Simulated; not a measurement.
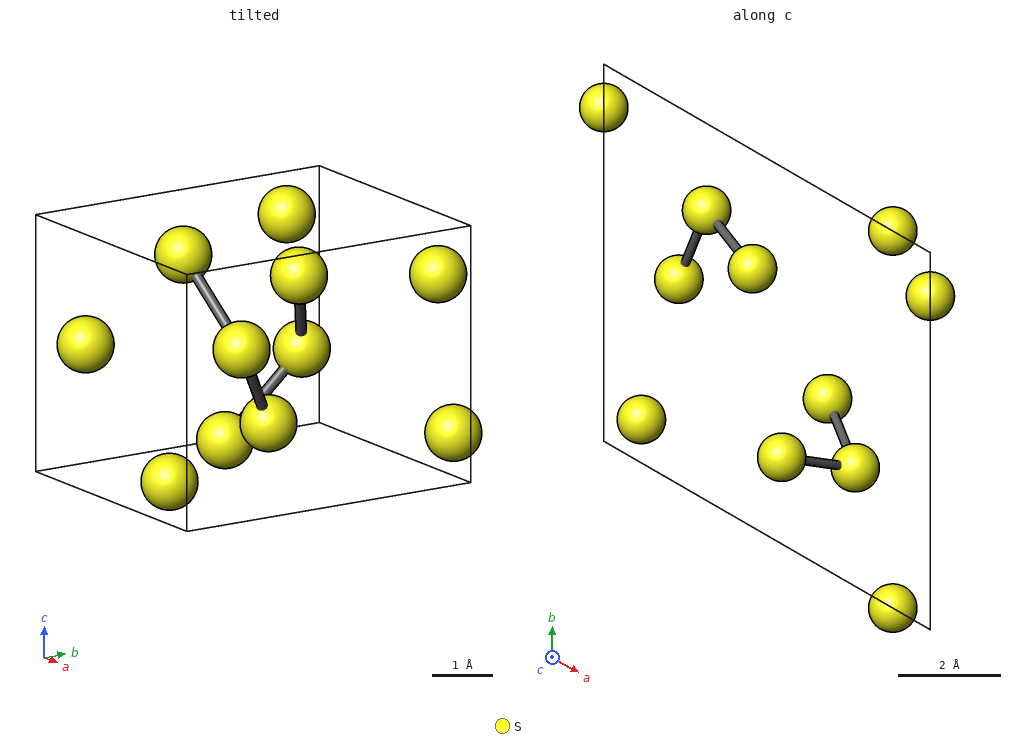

An orthographic ball-and-stick view of the structure, slightly off an axis and along the c axis. The conventional unit cell is outlined; an atom on or near a face, edge or corner is repeated at each equivalent position. Cell: a = 7.46 Å, b = 7.46 Å, c = 4.38 Å, α = 90.00°, β = 90.00°, γ = 120.00°.

Its origin is a structure listed in the Materials Project. Earlier steps of the study may have refined or changed the cell and positions. It was run through an electronic-structure code as a DFT input.

> Characterise what is shown.

The element is sulfur. Space group: P3_221 (No. 154). Lattice: primitive hexagonal. The cell holds nine atoms. The neighbours of S are two S in a bent arrangement at about 2.1 Å. The bonds build S chains along [001].

All computed values are from DFT PBEsol, scalar-relativistic, plane waves, PAW. Settings: E_cut = 420 eV, k-points on a 6×6×6 grid, Gaussian smearing of 0.02 eV, no spin polarisation.

> What is the band gap, if any?

A semiconductor at this level, with a gap of 1.75 eV, indirect.

> Is this the optimised geometry for these settings?

No. The largest force is 0.14 eV/Å, on S. The pressure is -0.4 GPa, so the cell would contract. The stress isn't hydrostatic: its largest component is 0.8 GPa in size.

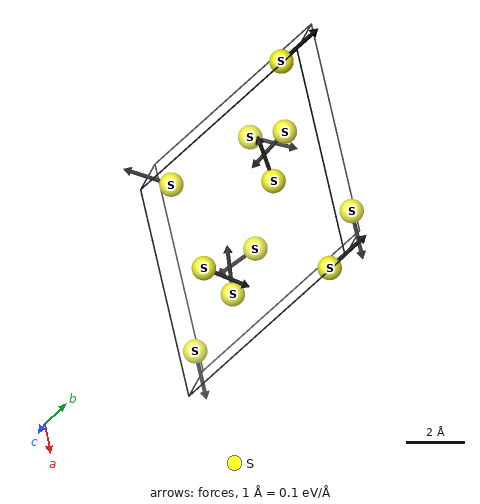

The forces as arrows. The run's cell of 9 atoms is drawn.

Run time: the PBEsol single point behind this (9 atoms in its input) needed 2.4 min (wall time) on 2 threads of Arm Neoverse V1. Command: `dft run input.yaml --threads 2 --pin off --max-ram 5120MiB --backend cpu --events-out ev --progress --plain --runs-dir out`. The host was shared, so the time is rough. The program was a development build.
